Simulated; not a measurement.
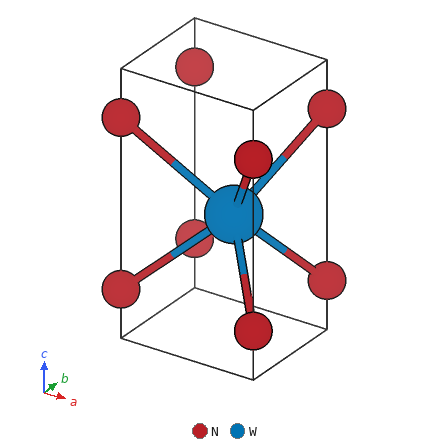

System: WN₂, space group P-6m2 (No. 187). The picture shows the cell.

Input file:
```
crystal:
  lattice:
    - [2.92532849, 0.0, 0.0]
    - [-1.462664245, 2.5334087868, 0.0]
    - [0.0, 0.0, 3.9125761539]
  atoms:
    - { symbol: "N", position: [0.0, 0.0, 0.8182493893] }
    - { symbol: "N", position: [0.0, 0.0, 0.1817506107] }
    - { symbol: W, position: [0.6666666667, 0.3333333333, 0.5] }
basis:
  ecutwfc: 420
  ecutrho_ratio: 4
kpoints:
  mp_grid: { grid: [14, 14, 10] }
hamiltonian:
  xc: pbe
scf:
  occupations: { method: fixed }
output:
  forces: true
  stress: true
  eigenvalues: true
  polarization: {}
elastic:
  mode: relaxed_ion
  stencil: two_point
```

Command:
```bash
dft run input.yaml --threads 4 --pin off --max-ram 9216MiB --backend cpu --events-out ev --progress --plain --runs-dir out
```

Computed with an electronic-structure code: plane-wave density functional theory, PAW datasets, fixed occupations: proper piezoelectric stress tensor with relaxed ions (rows x y z of polarisation, columns xx yy zz yz xz xy, engineering shears) from finite strains and Berry phases. Level: PBE, no spin polarisation.

- PAW set: soft_2
- wave cutoff: 420 eV
- k mesh: 14×14×10

Predict the piezoelectric tensor e in Voigt notation.

The largest components, equal in size at 0.622 C/m², are e16, e21 and e22. Three components exceed 1 % of the largest: e16 = 0.622, e21 = 0.622, e22 = −0.622 C/m².

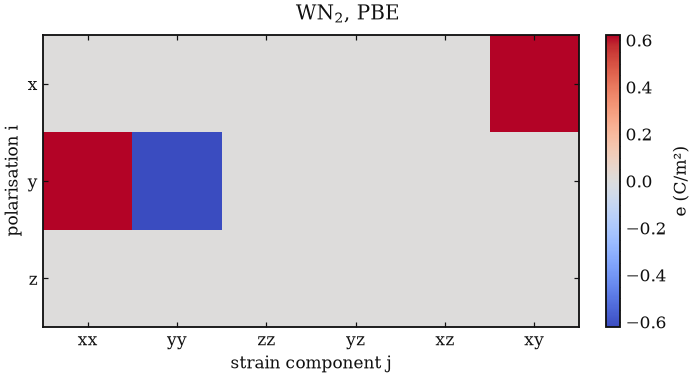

The PBE elastic-constant run behind this (3 atoms in its input) took 3.2 min on 4 threads of AMD EPYC 7R43 (Zen 3), with a peak memory of 0.71 GiB. The host was shared, and the program was a development build.
